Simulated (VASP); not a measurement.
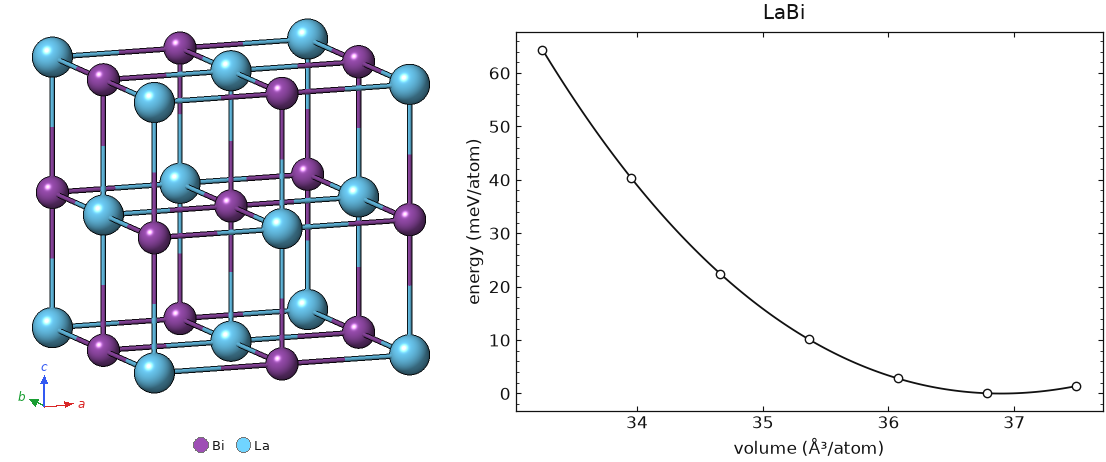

The plot gives the computed energy against volume for LaBi, space group Fm-3m (No. 225). The conventional cell is drawn beside the plot.

Cell as given: a = 4.642 Å, b = 4.642 Å, c = 4.642 Å, α = 60.00°, β = 60.00°, γ = 60.00°; 2 atoms.

Method: plane-wave DFT, no spin polarisation; energies at scaled volumes of the given cell, shape and fractions fixed, counted from the fit's minimum, third-order Birch-Murnaghan fit (VASP 6.6.1). Level: PBE.

k mesh 7×7×7; occupations Fermi–Dirac; smearing width 0.05 eV; potentials VASP PAW PBE potentials, recommended; wave cutoff 520 eV.

This calculation gives: equilibrium volume 36.90 Å³/atom and bulk modulus 47.6 GPa.

Now Bi is replaced by N on all its sites, which gives LaN in the same structure. What happens?

The equilibrium volume falls from 36.90 to 18.68 Å³/atom (−49 %) and the bulk modulus rises from 47.6 to 120.7 GPa (+154 %).

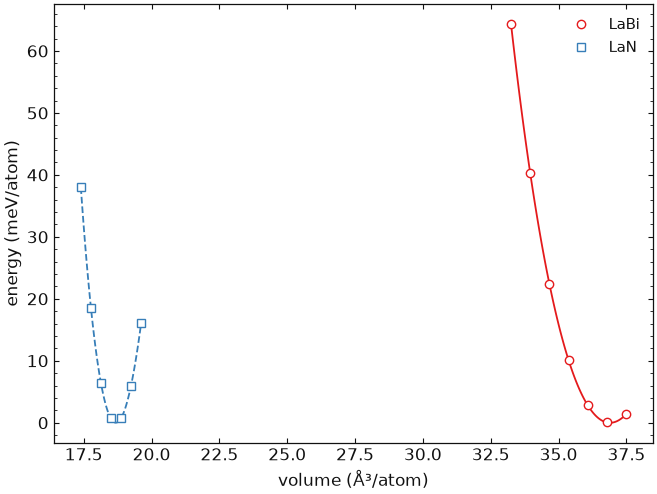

The two results together.

For LaBi, limits of the calculation: spin-orbit coupling left out, heavy elements.

V0 and the bulk modulus come from third-order Birch–Murnaghan fits.

Wall time of the runs with 2 atoms in the input: PBE single point (2 runs), 24 to 32 s each; PBE equation of state (14 runs), 20 s to 4 min each. They ran on one MPI rank of Intel Xeon Platinum 8488C (Sapphire Rapids). Launch command: `mpirun -np 1 vasp_std > vasp.out`. Each time covers all that its run computed. The hosts were shared with other jobs.
